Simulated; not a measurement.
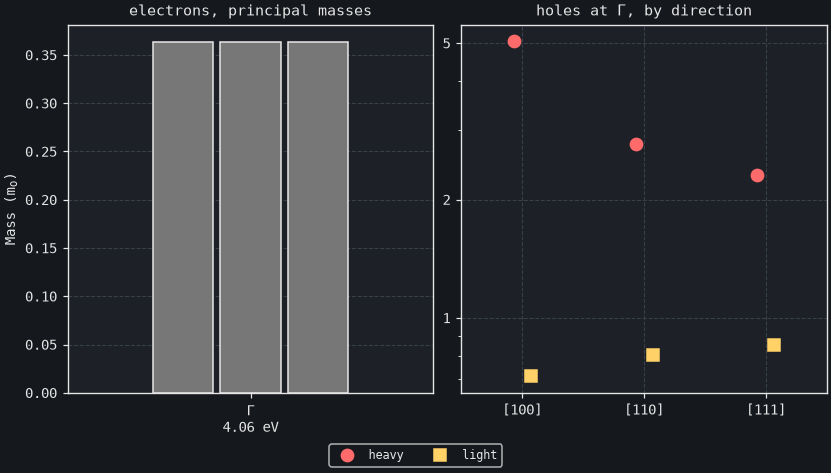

Effective masses at the band extrema of rocksalt RbBr, space group Fm-3m (No. 225), 2 atoms in the primitive cell, in a cell relaxed beforehand (cubic a = 6.850 Å), in units of the free-electron mass, from finite differences of the levels. Left, the three principal masses of each conduction valley, with its energy above the valence top; right, the masses of the bands that meet at the valence top. Each mass comes from the mean inverse mass of a pair of spin states, which spin-orbit coupling splits away from the extremum where the crystal has no centre of inversion.

PBEsol, built-in PAW set, spin-orbit coupling, no magnetisation, 6×6×6 k mesh, 420 eV cutoff.

### What are the masses of the lowest valley?

It lies at Γ, 4.06 eV above the valence top, and is isotropic with m* = 0.363.

### How do the hole masses depend on direction?

Along [100] 5.05 and 0.711; along [110] 2.76 and 0.805; along [111] 2.31 and 0.853. In the Luttinger form that is γ1 = 0.80, γ2 = 0.30 and γ3 = 0.18.

Not shown: a further valence band at Γ, 0.502 eV under the top.

The PAW data sets were made with another functional. LDA, GGA and most meta-GGA functionals understate gaps. An understated gap makes light masses too light.

Run time: the run behind this (2 atoms in its input) took 17 s of wall time on one thread of Arm Neoverse V2, with a peak memory of 0.34 GiB. Launch command: `dft run input.yaml --threads 1 --pin off --max-ram 3072MiB --backend cpu --events-out ev --progress --plain --runs-dir out`. The host was shared with other jobs. The program was a development build.
